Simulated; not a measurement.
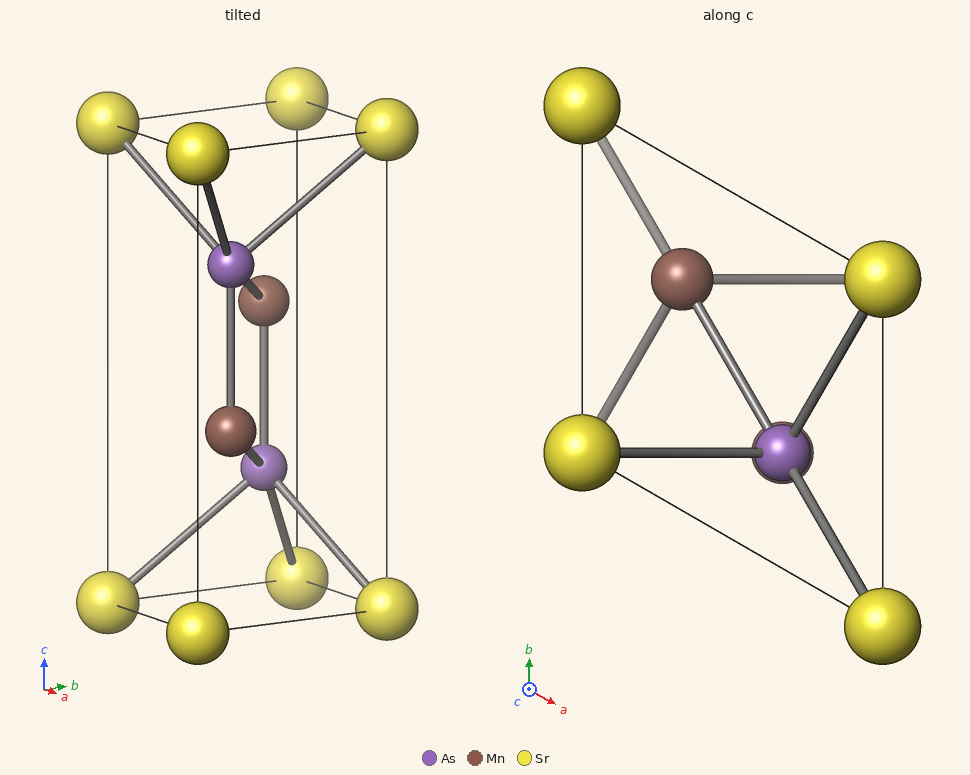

A ball-and-stick rendering, viewed slightly off an axis and along the c axis. The outline marks the conventional unit cell.

Unit-cell dimensions: a = 4.236 Å, b = 4.236 Å, c = 7.175 Å, α = 90.00°, β = 90.00°, γ = 120.00°.

### What is the chemical formula?

SrMn2As2. The cell holds 1 Sr, 2 Mn, 2 As, counting shared atoms by their share.

### Which textbook structure type do you recognise?

CaAl₂Si₂ type.

### In how many dimensions do the bonds extend?

With all bonds counted the structure is a three-dimensional framework. Leaving out the bonds to Sr, what remains is MnAs layers parallel to (001).

It goes back to a structure listed in the Materials Project. It was relaxed at fixed volume with DFT r2SCAN, scalar-relativistic, plane waves, PAW.

Cost: the r2SCAN fixed-volume relaxation behind this (5 atoms in its input) took 1.7 min on 4 threads of Arm Neoverse V1, with a peak memory of 0.91 GiB. The host was shared, so the time is rough. The program was a development build.
